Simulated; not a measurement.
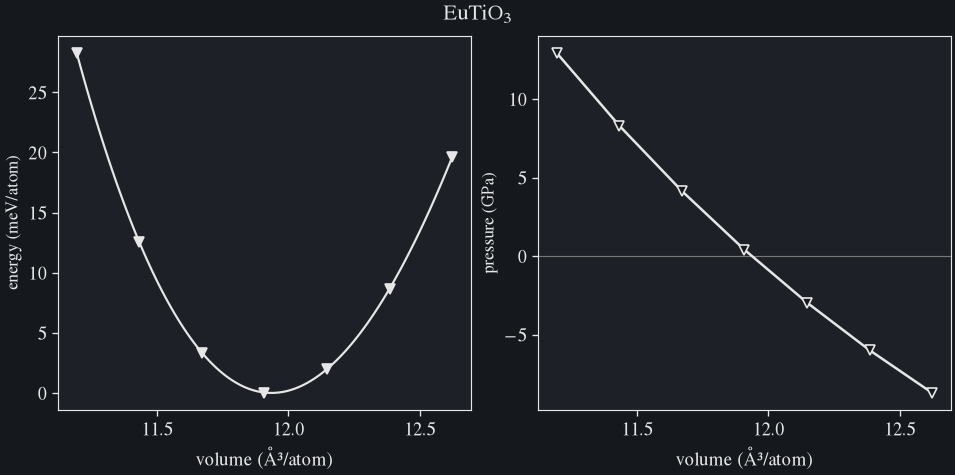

Energy and pressure against volume for EuTiO₃, space group Pm-3m (No. 221).

A third-order Birch–Murnaghan fit gives V0 = 11.94 Å³/atom, B0 = 175 GPa and B′ = 4.4. The energy is 28.26 meV/atom at volume 11.19 Å³/atom and 19.65 meV/atom at 12.62 Å³/atom; the lowest computed point is at volume 11.91 Å³/atom (0.03 meV/atom), and no other minimum shows. The pressure falls from 12.93 GPa at volume 11.19 Å³/atom to −8.72 GPa at 12.62 Å³/atom, and changes sign near 11.94 Å³/atom.

How it was computed, with an electronic-structure code: plane-wave DFT, collinear spins; energies at scaled volumes of the given cell, shape and fractions fixed, counted from the fit's minimum, third-order Birch-Murnaghan fit. Level: revPBE with D4, collinear spin.

| setting | value |
| --- | --- |
| k mesh | 7×7×7 |
| occupations | Fermi–Dirac |
| smearing width | 0.05 eV |
| potentials | built-in PAW |
| wave cutoff | 420 eV |
| density cutoff | 1680 eV |

The given structure:
```xyz
5
Lattice="3.9050 0.0000 0.0000 0.0000 3.9050 0.0000 0.0000 0.0000 3.9050" Properties=species:S:1:pos:R:3 pbc="T T T"
Eu    0.0000    0.0000    0.0000
Ti    1.9525    1.9525    1.9525
O     1.9525    0.0000    1.9525
O     0.0000    1.9525    1.9525
O     1.9525    1.9525    0.0000
```

Note: the functional was run on potentials made for another functional.

Cost: the revPBE+D4 equation of state behind this (5 atoms in its input) took 36 s on 2 threads of Arm Neoverse V2. The host was shared, and the program was a development build.
